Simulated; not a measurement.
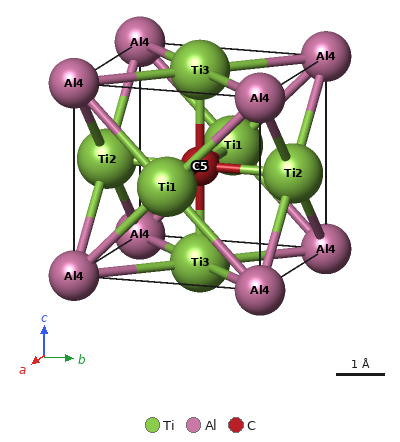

Fig. 1: The structure of the first run (ball-and-stick view of the cell of the calculation, seen slightly off an axis; atoms are numbered from 1 in the order of the input).

# What a change does: geometry relaxation on Ti3AlC

System: Ti3AlC (Pm-3m, 5 atoms in the cell).
Method of the first run: Kohn-Sham DFT of a periodic cell, PBE, built-in PAW, no spin polarisation.

The structure derives from a Materials Project entry. Text and figures count atoms from 1; the logs count them from 0 in places.

**Input file, the first run**
```yaml
crystal:
  lattice:
    - [4.16993733, 0.0, 0.0]
    - [0.0, 4.16993733, 0.0]
    - [0.0, 0.0, 4.16993733]
  atoms:
    - { symbol: Ti, position: [0.0, 0.5, 0.5] }
    - { symbol: Ti, position: [0.5, 0.0, 0.5] }
    - { symbol: Ti, position: [0.5, 0.5, 0.0] }
    - { symbol: Al, position: [0.0, 0.0, 0.0] }
    - { symbol: C, position: [0.5, 0.5, 0.5] }
hamiltonian:
  xc: pbe
  pseudopotentials: { kind: paw }
kpoints:
  mp_grid: { grid: [5, 5, 5] }
scf:
  occupations: { method: fermi_dirac, width: 0.05 }
output:
  forces: true
  stress: true
  eigenvalues: true
relax:
  f_tol: 0.01
  max_steps: 40
  cell: { stress_tol: 0.05 }
```

Command:
```bash
dft run input.yaml --threads 2 --pin off --max-ram 5632MiB --backend cpu --events-out ev --progress --plain --runs-dir out
```

Hardware: 2 threads of Arm Neoverse V1, 24 GiB of memory available, shared host.

**Output, shortened to warnings, some set-up lines, iterations and results (the first run)**
```
Basis set: ecut = 420 eV, 1365 PW (Γ), exchange–correlation on 60×60×60 points (8 copies of the dense FFT grid, shifted against one another)
Symmetry: 48 space group operations
k-points: 10 of 125
Initial density: superposition of atomic densities (neutral atoms: chi_scale 0, normalization atom), corrected by the library's trained network
[...]
SCF iter   1: F=—  HF=-8290.486940 eV  |F-HF|=—  |Δ(HF+E_count)|=         —  Δρ=6.53e-3  dr2=4.76e-2  ethr=1.77e-3  ⟨swp⟩=5.2  Hψ=1147  notcnv=0
SCF iter   2: F=—  HF=-8290.477010 eV  |F-HF|=—  |Δ(HF+E_count)|=   9.93e-3  Δρ=2.07e-3  dr2=4.86e-3  ethr=1.11e-4  ⟨swp⟩=2.0  Hψ=494  notcnv=0
SCF iter   3: F=—  HF=-8290.476048 eV  |F-HF|=—  |Δ(HF+E_count)|=   9.62e-4  Δρ=7.01e-4  dr2=4.43e-4  ethr=1.13e-5  ⟨swp⟩=2.0  Hψ=332  notcnv=0
SCF iter   4: F=—  HF=-8290.475969 eV  |F-HF|=—  |Δ(HF+E_count)|=   7.95e-5  Δρ=2.04e-4  dr2=3.32e-5  ethr=1.03e-6  ⟨swp⟩=2.0  Hψ=335  notcnv=0
SCF iter   5: F=—  HF=-8290.475781 eV  |F-HF|=—  |Δ(HF+E_count)|=   1.88e-4  Δρ=3.32e-5  dr2=6.80e-7  ethr=7.72e-8  ⟨swp⟩=2.0  Hψ=356  notcnv=0
[... 22 lines ...]
SCF iter   4: F=—  HF=-8290.477320 eV  |F-HF|=—  |Δ(HF+E_count)|=   1.92e-7  Δρ=9.18e-7  dr2=4.56e-10  ethr=2.54e-11  ⟨swp⟩=2.0  Hψ=366  notcnv=0
SCF iter   5: F=—  HF=-8290.477320 eV  |F-HF|=—  |Δ(HF+E_count)|=  3.09e-11  Δρ=4.71e-7  dr2=9.41e-11  ethr=1.06e-12  ⟨swp⟩=2.0  Hψ=324  notcnv=0
SCF iter   6: F=-8290.477320 eV  HF=-8290.477320 eV  |F-HF|=3.64e-12  |Δ(HF+E_count)|=  3.82e-11  Δρ=5.70e-8  dr2=2.52e-12  ethr=1.00e-12  ⟨swp⟩=4.1  Hψ=835  notcnv=0
SCF 4 converged in 6 iterations: F = -8290.477320 eV  dr2 = 2.52e-12
relax step   4: F+E_penalty+E_count = -8290.47732004 eV  Δ(F+E_penalty+E_count) = -2.986e-4 eV  max|allowed force component| = 1.394e-29 eV/Å  Δτ_max = 0.0000 Å  P = +0.002 …
basis re-selected at this cell: Δ(F+E_penalty+E_count) = -2.986e-4 eV, ΔP = +0.003 GPa vs the last step (what re-selecting the basis moved, of the pressure what is left beyond the Pulay correction that the steps carried, after the strain that the cell walked since its last selection, with what the …
SCF converged after 6 iterations
Free energy (F): -8290.477320 eV
Harris-Foulkes:  -8290.477320 eV  (|F-HF|=3.64e-12)
Internal energy: -8290.448823 eV  (E = F + TS)
E sigma→0 (E₀):  -8290.463072 eV
Entropy (-TS):   -0.028497 eV (-5.699 meV/atom)
Fermi energy:    12.333483 eV
--- Per-component energies (eV) ---
  E_band       = -478.691573
  E_kinetic    = 931.137160
  E_local      = -3092.593785  (includes V_loc(G=0)·N_el)
  E_nonlocal   = 59.118605
  E_hartree    = 1301.132318
  E_xc         = -382.315179
  E_vxc        = -457.260824  (∫ρ·V_xc dr)
  E_paw        = -3708.456946  (= ΣΔE_a)
  E_vpaw       = -521.357728  (= ΣTr[D̂ρ^β])
  E_aug_tail   = 0.000409  (compensation charges beyond the density's cutoff)
  E_ewald      = -3398.471405
  E_smearing   = -0.028497  (= −TS)
  E_closure    = 0.000000  (closes the sum)
  Σ components = -8290.477320   (vs F -8290.477320, Δ=0.00e0)
--- Forces (eV/Å), atoms counted from 1 ---
  atom   1  Ti     0.00000000     0.00000000     0.00000000
  atom   2  Ti     0.00000000    -0.00000000     0.00000000
  atom   3  Ti     0.00000000    -0.00000000     0.00000000
  atom   4  Al    -0.00000000    -0.00000000     0.00000000
  atom   5  C      0.00000000    -0.00000000     0.00000000
  max |Σ_I F_I| component: 3.02e-29 eV/Å
--- Stress (GPa, compression-positive) ---
        0.001563      -0.000000      -0.000000
       -0.000000       0.001563      -0.000000
       -0.000000      -0.000000       0.001563
  P = ⅓ Tr σ = 0.0016 GPa (0.016 kbar)
--- Relaxed structure (3 steps of the walk, 3 accepted, 1 SCFs on fresh bases) ---
  F+E_penalty+E_count = -8290.47732004 eV   max|allowed force component| = 1.394e-29 eV/Å   (the final SCF, on the basis selected at the relaxed cell)
  cell:  # Å, volume = 72.9895 Å³
    - [4.179138045992844, -2.246918268451775e-34, 6.419766481290786e-35]
    - [-1.7654357823549661e-34, 4.179138045992844, 0.0]
    - [6.419766481290786e-35, 0.0, 4.179138045992844]
  atoms:
    - { symbol: Ti, position: [-9.622096770129585e-38, 0.5, 0.5] }
[...]
```

The input of the second run differs as follows (lines with − go, lines with + come):
```diff
-  xc: pbe
+  xc: lda
```

What does this change do to the results?

The total energies belong to different methods, so their difference says nothing on which is more stable or more accurate. The volume per atom goes from 14.60 to 13.84 Å³. The functional changes from PBE to LDA. The SCF takes 43 iterations over all geometry steps against 24. On the same kind of shared host the second run took about 1.7 times as long.

**Output, shortened to warnings, some set-up lines, iterations and results (the second run)**
```
Basis set: ecut = 420 eV, 1365 PW (Γ)
Symmetry: 48 space group operations
k-points: 10 of 125
Initial density: superposition of atomic densities (neutral atoms: chi_scale 0, normalization atom), corrected by the library's trained network
[...]
SCF iter   1: F=—  HF=-8109.969725 eV  |F-HF|=—  |Δ(HF+E_count)|=         —  Δρ=9.05e-3  dr2=8.47e-2  ethr=1.77e-3  ⟨swp⟩=5.1  Hψ=1129  notcnv=0
SCF iter   2: F=—  HF=-8109.952854 eV  |F-HF|=—  |Δ(HF+E_count)|=   1.69e-2  Δρ=3.81e-3  dr2=9.03e-3  ethr=1.97e-4  ⟨swp⟩=2.0  Hψ=496  notcnv=0
SCF iter   3: F=—  HF=-8109.951091 eV  |F-HF|=—  |Δ(HF+E_count)|=   1.76e-3  Δρ=1.29e-3  dr2=7.90e-4  ethr=2.10e-5  ⟨swp⟩=2.0  Hψ=414  notcnv=0
SCF iter   4: F=—  HF=-8109.950973 eV  |F-HF|=—  |Δ(HF+E_count)|=   1.18e-4  Δρ=3.28e-4  dr2=4.48e-5  ethr=1.84e-6  ⟨swp⟩=2.0  Hψ=304  notcnv=0
SCF iter   5: F=—  HF=-8109.950955 eV  |F-HF|=—  |Δ(HF+E_count)|=   1.73e-5  Δρ=5.56e-5  dr2=1.78e-6  ethr=1.04e-7  ⟨swp⟩=2.7  Hψ=435  notcnv=0
[... 47 lines ...]
SCF iter   5: F=-8110.028595 eV  HF=-8110.028595 eV  |F-HF|=9.09e-13  |Δ(HF+E_count)|=  9.09e-13  Δρ=1.26e-8  dr2=1.02e-13  ethr=1.00e-12  ⟨swp⟩=1.0  Hψ=270  notcnv=0
SCF iter   6: F=-8110.028595 eV  HF=-8110.028595 eV  |F-HF|=9.09e-13  |Δ(HF+E_count)|=    0.00e0  Δρ=5.37e-9  dr2=2.11e-14  ethr=1.00e-12  ⟨swp⟩=1.0  Hψ=270  notcnv=0
SCF iter   7: F=-8110.028595 eV  HF=-8110.028595 eV  |F-HF|=0.00e0  |Δ(HF+E_count)|=  9.09e-13  Δρ=8.16e-10  dr2=4.11e-16  ethr=1.00e-12  ⟨swp⟩=1.4  Hψ=590  notcnv=0
SCF 7 converged in 7 iterations: F = -8110.028595 eV  dr2 = 4.11e-16
relax step   7: F+E_penalty+E_count = -8110.02859548 eV  Δ(F+E_penalty+E_count) = +5.189e-5 eV  max|allowed force component| = 3.282e-29 eV/Å  Δτ_max = 0.0000 Å  P = -0.000 …
basis re-selected at this cell: Δ(F+E_penalty+E_count) = +5.189e-5 eV, ΔP = -0.000 GPa vs the last step (what re-selecting the basis moved, of the pressure what is left beyond the Pulay correction that the steps carried, after the strain that the cell walked since its last selection, with what the …
SCF converged after 7 iterations
Free energy (F): -8110.028595 eV
Harris-Foulkes:  -8110.028595 eV  (|F-HF|=0.00e0)
Internal energy: -8110.000542 eV  (E = F + TS)
E sigma→0 (E₀):  -8110.014569 eV
Entropy (-TS):   -0.028054 eV (-5.611 meV/atom)
Fermi energy:    12.786286 eV
--- Per-component energies (eV) ---
  E_band       = -448.166986
  E_kinetic    = 937.277856
  E_local      = -3025.198447  (includes V_loc(G=0)·N_el)
  E_nonlocal   = 73.125973
  E_hartree    = 1275.673840
  E_xc         = -381.037412
  E_vxc        = -458.790374  (∫ρ·V_xc dr)
  E_paw        = -3531.832657  (= ΣΔE_a)
  E_vpaw       = -525.929948  (= ΣTr[D̂ρ^β])
  E_aug_tail   = 0.000273  (compensation charges beyond the density's cutoff)
  E_ewald      = -3459.106368
  E_core_change = 1.096400  (= ΣΔE_core)
  E_smearing   = -0.028054  (= −TS)
  E_closure    = 0.000000  (closes the sum)
  Σ components = -8110.028595   (vs F -8110.028595, Δ=0.00e0)
--- Forces (eV/Å), atoms counted from 1 ---
  atom   1  Ti    -0.00000000     0.00000000    -0.00000000
  atom   2  Ti     0.00000000    -0.00000000     0.00000000
  atom   3  Ti     0.00000000     0.00000000    -0.00000000
  atom   4  Al    -0.00000000     0.00000000    -0.00000000
  atom   5  C      0.00000000    -0.00000000     0.00000000
  max |Σ_I F_I| component: 2.52e-29 eV/Å
--- Stress (GPa, compression-positive) ---
       -0.000175       0.000000      -0.000000
        0.000000      -0.000175       0.000000
       -0.000000       0.000000      -0.000175
  P = ⅓ Tr σ = -0.0002 GPa (-0.002 kbar)
--- Relaxed structure (5 steps of the walk, 5 accepted, 2 SCFs on fresh bases) ---
  F+E_penalty+E_count = -8110.02859548 eV   max|allowed force component| = 3.282e-29 eV/Å   (the final SCF, on the basis selected at the relaxed cell)
  cell:  # Å, volume = 69.2180 Å³
    - [4.105881587538954, -2.2669800387058087e-34, -5.76775894803469e-34]
    - [-2.2669800387058087e-34, 4.105881587538954, 0.0]
    - [-3.841829003647455e-34, 0.0, 4.105881587538954]
  atoms:
[...]
```

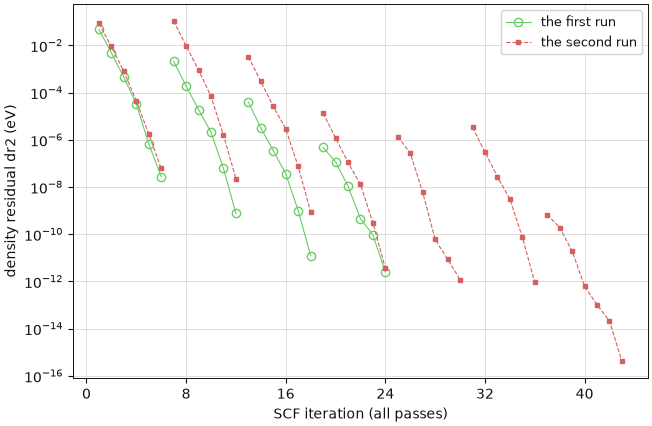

Fig. 2: Convergence of the two runs: density residual dr2 against the SCF iteration. A break in a curve parts two SCF passes. The first run takes 24 iterations in all, and the second run takes 43.

**The two runs side by side**

| quantity | the first run | the second run |
| --- | --- | --- |
| outcome | converged | converged |
| free energy per atom (eV) | −1658.0955 | −1622.0057 |
| energy per atom, smearing taken to zero (eV) | −1658.0926 | −1622.0029 |
| gap on the mesh (eV) | 0.00 | 0.00 |
| pressure (GPa) | 0.00 | 0.00 |
| volume per atom (Å³) | 14.60 | 13.84 |
| largest force (eV/Å) | 0.000 | 0.000 |
| SCF iterations | 24 | 43 |
| irreducible k-points | 10 | 10 |
| wall time (shared host) | 3.6 s | 6 s |
